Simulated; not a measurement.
The calculation's input:

```
crystal:
  lattice:
    - [3.5413914765, 0.0, 0.0]
    - [0.0, 3.5413914765, 0.0]
    - [0.0, 0.0, 7.6371063498]
  atoms:
    - { symbol: Sc, position: [0.0, 0.5, 0.138175303] }
    - { symbol: Sc, position: [0.5, 0.0, 0.861824697] }
    - { symbol: Cl, position: [0.0, 0.5, 0.6697120844] }
    - { symbol: Cl, position: [0.5, 0.0, 0.3302879156] }
    - { symbol: O, position: [0.5, 0.5, 0.0] }
    - { symbol: O, position: [0.0, 0.0, 0.0] }
kpoints:
  mp_grid: { grid: [8, 8, 4] }
  band_path:
    path:
      - [0.0, 0.0, 0.0]
      - [0.0, 0.5, 0.0]
      - [0.5, 0.5, 0.0]
      - [0.0, 0.0, 0.5]
      - [0.0, 0.5, 0.5]
      - [0.5, 0.5, 0.5]
      - [0.307292, 0.307292, 0.197917]
    npoints: 1
hamiltonian:
  xc: lda
scf:
  occupations: { method: fixed }
  n_extra_bands: 5
output:
  forces: true
  stress: true
  eigenvalues: true
  write_density: true
  write_potential: true
  elf: true
  volumetric_format: npy
```

Run with:

```sh
dft run input.yaml --threads 4 --pin off --max-ram 5529MiB --backend cpu --events-out ev --progress --plain --runs-dir out
```

Below, planes, directions and counts refer to the conventional cell (a = 3.54 Å, b = 3.54 Å, c = 7.64 Å, α = 90.00°, β = 90.00°, γ = 90.00°).

Space group P4/nmm; a structure from a database of computed crystals, not necessarily the ambient phase; started from the database structure prototype, which need not be the ambient phase; not relaxed (largest force 0.4 eV/Å); computed pressure about −5 GPa in this cell.

All numbers below come from DFT, LDA, plane waves, PAW.

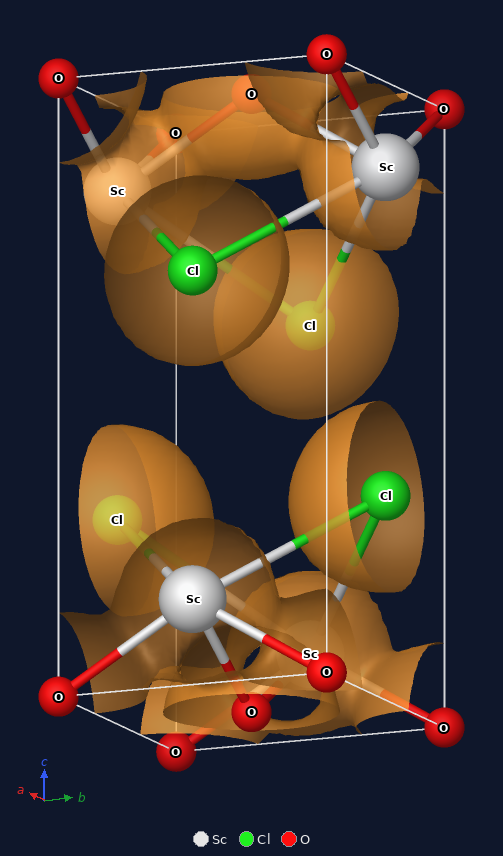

ScClO. Isosurface of the valence pseudo-density at 0.3 e/Å³ (orange), seen at an oblique angle. Sticks mark near contacts.

The density is the valence pseudo-density of a PAW calculation; it isn't the true density close to the nuclei.

> How is the density connected at this value?

At this value the density is joined into sheets; it holds about 85 % of the electrons treated as valence (semicore included). It bridges the sampled Sc–O (2.06 Å) contacts, where the density stays above the isovalue. It is pinched off along the sampled Sc–Cl (2.90 Å) contacts. On the grid the lowest density along these lines, outside the cores, is 0.57 e/Å³ (Sc–O, 2.06 Å) and 0.14 e/Å³ (Sc–Cl, 2.90 Å).

> Metal or insulator at this level of theory?

It is gapped, with a Kohn–Sham gap of 3.8 eV on the k-point mesh, an upper bound to the gap of this method.

Timing: the LDA single point behind this (6 atoms in its input) needed 2.7 s of wall time on 4 threads of Arm Neoverse V1, with a peak memory of 0.44 GiB. The host was shared with other jobs. The program was a development build.
